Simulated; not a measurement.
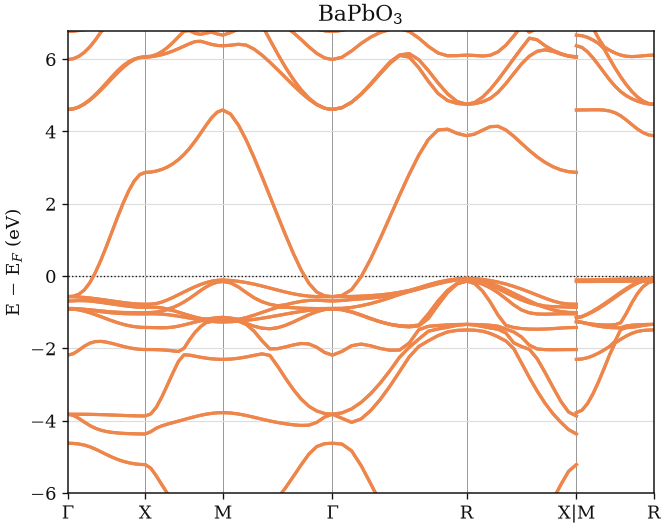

Band structure. Energies are counted from the Fermi level.

Q: What lattice type does the k path imply?

A: A simple cubic lattice: the path Γ–X–M–Γ–R–X|M–R runs through the special points of its Brillouin zone.

System: cubic perovskite-type BaPbO3, space group Pm-3m, 5 atoms in the cell.

```xyz
5
Lattice="4.3622 0.0000 0.0000 0.0000 4.3622 0.0000 0.0000 0.0000 4.3622" Properties=species:S:1:pos:R:3 pbc="T T T"
Pb    0.0000    0.0000    0.0000
Ba    2.1811    2.1811    2.1811
O     2.1811    0.0000    0.0000
O     0.0000    0.0000    2.1811
O     0.0000    2.1811    0.0000
```

Computed with an electronic-structure code: PBEsol, built-in PAW, spin-orbit coupling, no magnetisation, 6×6×6 k mesh, 420 eV cutoff, Fermi-Dirac smearing of 0.05 eV.

Q: Metal, semiconductor or insulator?

A: A metal: 2 spinor bands cross the Fermi level along this path (the two partners of a degenerate pair count as two).

Q: Which levels at Γ lie nearest to the Fermi level?

A: At Γ the nearest levels lie 0.57 eV below and 4.61 eV above the Fermi level.

The PAW data sets were made with another functional. The cell is at −6 GPa in this functional. The cell comes from a database of computed structures, and whether it is the stable form of this composition wasn't checked.

Time and hardware: the PBEsol band structure with spin-orbit coupling behind this (5 atoms in its input) took 45 s of wall time on 2 threads of AMD EPYC 7R43 (Zen 3), with a peak memory of 0.77 GiB. Launch command: `dft run input.yaml --threads 2 --pin off --max-ram 5632MiB --backend cpu --events-out ev --progress --plain --runs-dir out`. The host was shared, and the program was a development build.
